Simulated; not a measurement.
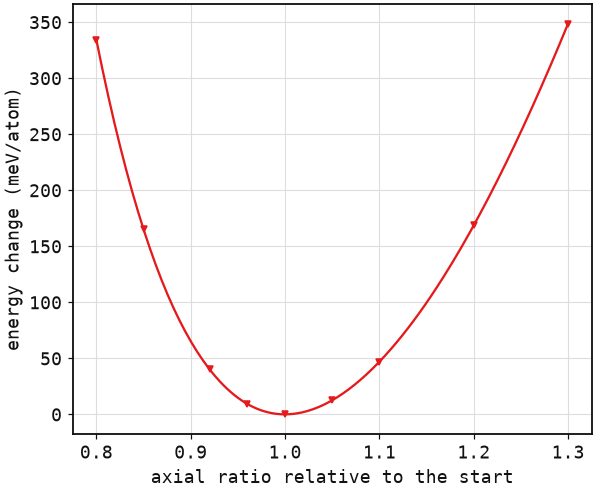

How it was computed, with an electronic-structure code: deformation of a crystal at fixed volume, lengths along the axis scaled against those across it, fractional coordinates fixed, by plane-wave density functional theory with PAW datasets, free energies less that of the undisturbed cell; scalar-relativistic. Level: PBE, no spin polarisation.

- wave cutoff: 420 eV
- k mesh: 6×6×6
- occupations: Gaussian
- smearing width: 0.05 eV
- k shift: (0, 0, 0) (mesh steps)
- start: relaxed
- path: tetragonal
- axis direction: (0, 0, 1) (Cartesian unit vector)

The given structure:
```
CELL_PARAMETERS angstrom
4.19236 0.00000 0.00000
0.00000 4.19236 0.00000
0.00000 0.00000 4.19557
ATOMIC_POSITIONS crystal
Ba 0.50000 0.50000 0.50000
Sc 0.00000 0.00000 0.00000
O 0.50000 0.00000 0.00000
O 0.00000 0.50000 0.00000
F 0.00000 0.00000 0.50000
```

Caption: Energy change against relative axial ratio for BaScO₂F, space group P4/mmm (No. 123).

The energy change is 334 meV/atom at relative axial ratio 0.80 and 349 meV/atom at 1.30; the lowest computed point is at relative axial ratio 1.00 (0 meV/atom), and no other minimum shows.

Keep in mind: the atomic fractions, and in a volume scan the shape, are frozen while scaling, which makes layered, chain and framework solids too stiff.

Timing: 9 of the runs behind this (PBE single point; inputs of 5 atoms) took 2.3 to 3 s of wall time each (median 2.4 s), on one thread of Intel Xeon 6975P-C (Granite Rapids). Launch command: `dft run input.yaml --threads 1 --pin off --max-ram 2560MiB --backend cpu --events-out ev --progress --plain --runs-dir out`. The hosts were shared with other jobs. The program was a development build.
